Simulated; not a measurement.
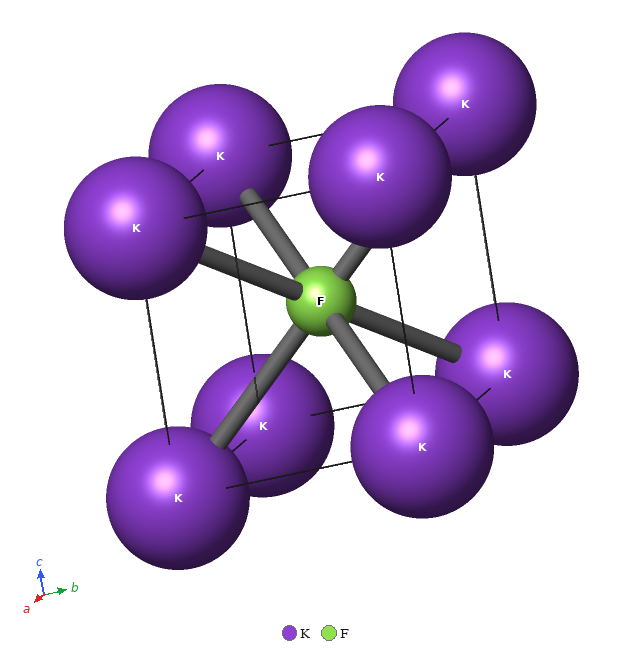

Ball-and-stick representation of a periodic structure, projected slightly off an axis. Thin lines show the simulation cell, with boundary atoms drawn in all their periodic places.

The run was set up as follows:
```yaml
crystal:
  lattice:
    - [0.0, 2.658961466, 2.658961466]
    - [2.658961466, 0.0, 2.658961466]
    - [2.658961466, 2.658961466, 0.0]
  atoms:
    - { symbol: K, position: [0.0, 0.0, 0.0] }
    - { symbol: F, position: [0.5, 0.5, 0.5] }
kpoints:
  mp_grid: { grid: [4, 4, 4] }
hamiltonian:
  xc: pbe
scf:
  occupations: { method: fixed }
gw:
  n_empty_bands: 278
  ecut_chi: 220
  qp_bands: [v2, c2]
  qp_kpoints: band_edges
  screening: { model: contour_deformation }
```

Results below were computed with an electronic-structure code, G0W0 on PBE, plane waves, PAW; the settings were cutoff 420 eV, a 4×4×4 sampling of the Brillouin zone, no spin polarisation.

### Metal or not?

An insulator with a GW gap of 9.82 eV on the k-mesh; by the Kohn–Sham levels that the GW step starts from, with a gap of 6.26 eV, direct.

Its origin is a structure listed in the Materials Project. Earlier steps of the study may have refined or changed the cell and positions. It was run through an electronic-structure code as a DFT input.

Time and hardware: the run behind this (2 atoms in its input) took 5.8 s of wall time on one NVIDIA H100 GPU, with 2 threads of AMD EPYC 7R13 (Zen 3). The host was shared with other jobs. The program was a development build.
